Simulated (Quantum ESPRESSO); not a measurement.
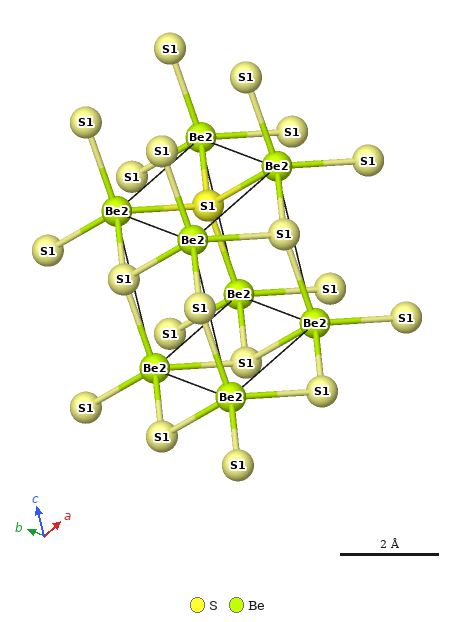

**Figure 1.** The structure (ball-and-stick view of the cell of the calculation, set on other vectors, seen slightly off an axis; neighbours outside the cell are drawn fainter; atoms are numbered from 1 in the order of the input).

**Single-point calculation of BeS**

System: BeS (P1, 2 atoms in the cell).
Method: Kohn-Sham DFT of a periodic cell, PBE, SSSP 1.3 efficiency PBE, no spin polarisation (Quantum ESPRESSO 7.5).

The structure derives from an entry of the Crystallography Open Database.

**Log**
```
This program is part of the open-source Quantum ESPRESSO suite
     for quantum simulation of materials; please cite
         "P. Giannozzi et al., J. Phys.:Condens. Matter 21 395502 (2009);
         "P. Giannozzi et al., J. Phys.:Condens. Matter 29 465901 (2017);
         "P. Giannozzi et al., J. Chem. Phys. 152 154105 (2020);
          URL
     in publications or presentations arising from this work. More details at

     G-vector sticks info
     --------------------
     sticks:   dense  smooth     PW     G-vecs:    dense   smooth      PW
     Sum        1285     649    199                30155    10777    1837

     Using Slab Decomposition

     bravais-lattice index     =            0
     lattice parameter (alat)  =       6.4808  a.u.
     unit-cell volume          =     192.4695 (a.u.)^3
     number of atoms/cell      =            2
     number of atomic types    =            2
     number of electrons       =        10.00
     number of Kohn-Sham states=           10
     kinetic-energy cutoff     =      55.0000  Ry
     charge density cutoff     =     440.0000  Ry
     scf convergence threshold =      4.0E-10
     mixing beta               =       0.5000
     number of iterations used =            8  plain     mixing
     Exchange-correlation=  SLA  PW   PBX  PBC
                           (   1   4   3   4   0   0   0)

     celldm(1)=   6.480755  celldm(2)=   0.000000  celldm(3)=   0.000000
     celldm(4)=   0.000000  celldm(5)=   0.000000  celldm(6)=   0.000000

     crystal axes: (cart. coord. in units of alat)
               a(1) = (   0.000000   0.707107   0.707107 )
               a(2) = (   0.707107   0.000000   0.707107 )
               a(3) = (   0.707107   0.707107   0.000000 )

     reciprocal axes: (cart. coord. in units 2 pi/alat)
               b(1) = ( -0.707107  0.707107  0.707107 )
               b(2) = (  0.707107 -0.707107  0.707107 )
               b(3) = (  0.707107  0.707107 -0.707107 )

     PseudoPot. # 1 for S  read from file:
     s_pbe_v1.4.uspp.F.UPF
     Pseudo is Ultrasoft + core correction, Zval =  6.0
     Generated by new atomic code, or converted to UPF format
     Using radial grid of  907 points,  6 beta functions with:
                l(1) =   0
                l(2) =   0
                l(3) =   1
                l(4) =   1
                l(5) =   2
                l(6) =   2
     Q(r) pseudized with  8 coefficients,  rinner =    1.300   1.300   1.300
                                                       1.300   1.300

     PseudoPot. # 2 for Be read from file:
     be_pbe_v1.4.uspp.F.UPF
     Pseudo is Ultrasoft, Zval =  4.0
     Generated by new atomic code, or converted to UPF format
     Using radial grid of  769 points,  6 beta functions with:
                l(1) =   0
                l(2) =   0
                l(3) =   0
                l(4) =   1
                l(5) =   1
                l(6) =   2
     Q(r) pseudized with 10 coefficients,  rinner =    1.000   1.000   1.000
                                                       1.000   1.000

     atomic species   valence    mass     pseudopotential
     S                 6.00    32.06000     S ( 1.00)
     Be                4.00     9.01220     Be( 1.00)

     No symmetry found

   Cartesian axes

     site n.     atom                  positions (alat units)
         1        S      tau(   1) = (   1.0551971   1.0517386   1.0706594  )
         2        Be     tau(   2) = (  -0.0055176  -0.0005784  -0.0084591  )

     number of k points=   365  Fermi-Dirac smearing, width (Ry)=  0.0037

     Number of k-points >= 100: set verbosity='high' to print them.

     Dense  grid:    30155 G-vectors     FFT dimensions: (  45,  45,  45)

     Smooth grid:    10777 G-vectors     FFT dimensions: (  32,  32,  32)

     Initial potential from superposition of free atoms

     starting charge       9.9998, renormalised to      10.0000
     Starting wfcs are    9 randomized atomic wfcs +    1 random wfcs

     Self-consistent Calculation

     iteration #  1     ecut=    55.00 Ry     beta= 0.50
     Davidson diagonalization with overlap
     ethr =  1.00E-02,  avg # of iterations =  6.3

     Threshold (ethr) on eigenvalues was too large:
     Diagonalizing with lowered threshold

     Davidson diagonalization with overlap
     ethr =  4.38E-04,  avg # of iterations =  1.9

     total energy              =     -52.49877456 Ry
     estimated scf accuracy    <       0.04410635 Ry

     iteration #  2     ecut=    55.00 Ry     beta= 0.50
     Davidson diagonalization with overlap
     ethr =  4.41E-04,  avg # of iterations =  1.0

     total energy              =     -52.49997885 Ry
     estimated scf accuracy    <       0.00649272 Ry

     iteration #  3     ecut=    55.00 Ry     beta= 0.50
     Davidson diagonalization with overlap
     ethr =  6.49E-05,  avg # of iterations =  3.0

     total energy              =     -52.50036563 Ry
     estimated scf accuracy    <       0.00024487 Ry

     iteration #  4     ecut=    55.00 Ry     beta= 0.50
     Davidson diagonalization with overlap
     ethr =  2.45E-06,  avg # of iterations =  5.7

     total energy              =     -52.50040498 Ry
     estimated scf accuracy    <       0.00002056 Ry

     iteration #  5     ecut=    55.00 Ry     beta= 0.50
     Davidson diagonalization with overlap
     ethr =  2.06E-07,  avg # of iterations =  3.0

     total energy              =     -52.50040926 Ry
     estimated scf accuracy    <       0.00000014 Ry

     iteration #  6     ecut=    55.00 Ry     beta= 0.50
     Davidson diagonalization with overlap
     ethr =  1.38E-09,  avg # of iterations =  3.9

     total energy              =     -52.50040954 Ry
     estimated scf accuracy    <       0.00000002 Ry

     iteration #  7     ecut=    55.00 Ry     beta= 0.50
     Davidson diagonalization with overlap
     ethr =  1.93E-10,  avg # of iterations =  1.8

     total energy              =     -52.50040954 Ry
     estimated scf accuracy    <          2.1E-09 Ry

     iteration #  8     ecut=    55.00 Ry     beta= 0.50
     Davidson diagonalization with overlap
     ethr =  2.14E-11,  avg # of iterations =  2.5

     End of self-consistent calculation

     Number of k-points >= 100: set verbosity='high' to print the bands.

     the Fermi energy is     6.7597 ev

!    total energy              =     -52.50040954 Ry
     estimated scf accuracy    <          3.7E-11 Ry
     smearing contrib. (-TS)   =      -0.00000000 Ry
     internal energy E=F+TS    =     -52.50040954 Ry

     The total energy is F=E-TS. E is the sum of the following terms:
     one-electron contribution =     -16.70630208 Ry
     hartree contribution      =       7.99235666 Ry
     xc contribution           =     -13.58262653 Ry
     ewald contribution        =     -30.20383760 Ry

     convergence has been achieved in   8 iterations

     Forces acting on atoms (cartesian axes, Ry/au):

     atom    1 type  1   force =     0.00208509    0.00950300   -0.02084142
     atom    2 type  2   force =    -0.00208509   -0.00950300    0.02084142

     Total force =     0.032528     Total SCF correction =     0.000004

     Computing stress (Cartesian axis) and pressure

          total   stress  (Ry/bohr**3)                   (kbar)     P=       18.91
   0.00013325   0.00011082  -0.00005034           19.60       16.30       -7.41
   0.00011082   0.00013082  -0.00001384           16.30       19.24       -2.04
  -0.00005034  -0.00001384   0.00012159           -7.41       -2.04       17.89

=------------------------------------------------------------------------------=
   JOB DONE.
=------------------------------------------------------------------------------=
```

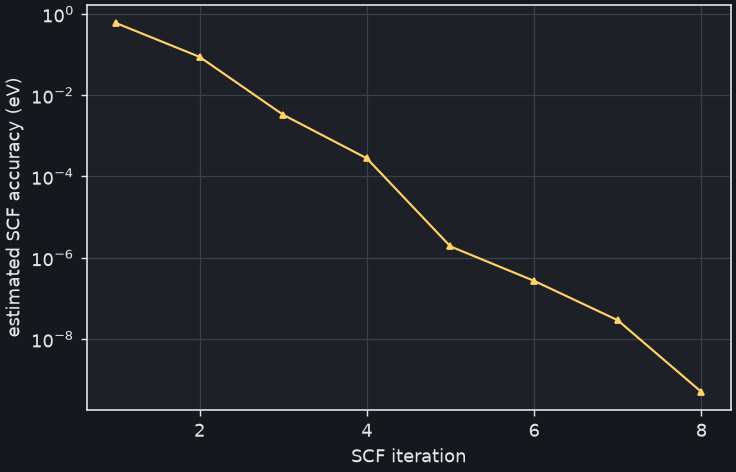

**Figure 2.** Convergence of the self-consistent field: estimated SCF accuracy against the iteration. The field takes 8 iterations in all.

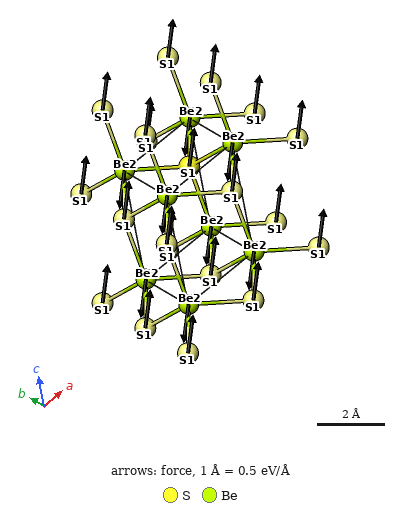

**Figure 3.** Forces on the atoms as black arrows (ball-and-stick view of the cell of the calculation, set on other vectors, seen slightly off an axis; neighbours outside the cell are drawn fainter; atoms are numbered from 1 in the order of the input). The largest act on S1 (0.59 eV/Å); Be2 (0.59 eV/Å). The geometry is not a stationary point of this energy.

This output came from the following input.

**Input**
```
&CONTROL
  calculation = 'scf'
  prefix = 'pwscf'
  outdir = './tmp'
  pseudo_dir = './pseudo'
  tprnfor = .true.
  tstress = .true.
  disk_io = 'nowf'
/
&SYSTEM
  ibrav = 0
  nat = 2
  ntyp = 2
  ecutwfc = 55
  ecutrho = 440
  nbnd = 10
  occupations = 'smearing'
  smearing = 'fd'
  degauss = 0.00367493
/
&ELECTRONS
  conv_thr = 4d-10
  electron_maxstep = 120
  mixing_beta = 0.5
/
ATOMIC_SPECIES
S     32.0600 s_pbe_v1.4.uspp.F.UPF
Be     9.0122 be_pbe_v1.4.uspp.F.UPF
CELL_PARAMETERS angstrom
   0.0000000000    2.4250000000    2.4250000000
   2.4250000000    0.0000000000    2.4250000000
   2.4250000000    2.4250000000    0.0000000000
ATOMIC_POSITIONS crystal
S      0.7546250000    0.7595160000    0.7327580000
Be    -0.0024890000   -0.0094740000    0.0016710000
K_POINTS automatic
9 9 9 0 0 0
```

Launched with:
```bash
OMP_NUM_THREADS=1 pw.x -in pw.in > pw.out
```

**Summary**

```tsv
quantity	value
outcome	converged
space group (tolerance 0.01 Å)	P1 (1)
electrons treated	10
free energy	−714.3045 eV
Fermi energy	6.760 eV
gap on the k-point mesh	2.97 eV
pressure	1.89 GPa
largest force (length of the vector)	0.591 eV/Å
hardware	1 thread of Arm Neoverse V1, 24 GiB of memory available, shared host
wall time	63 s
peak memory	0.21 GiB
```
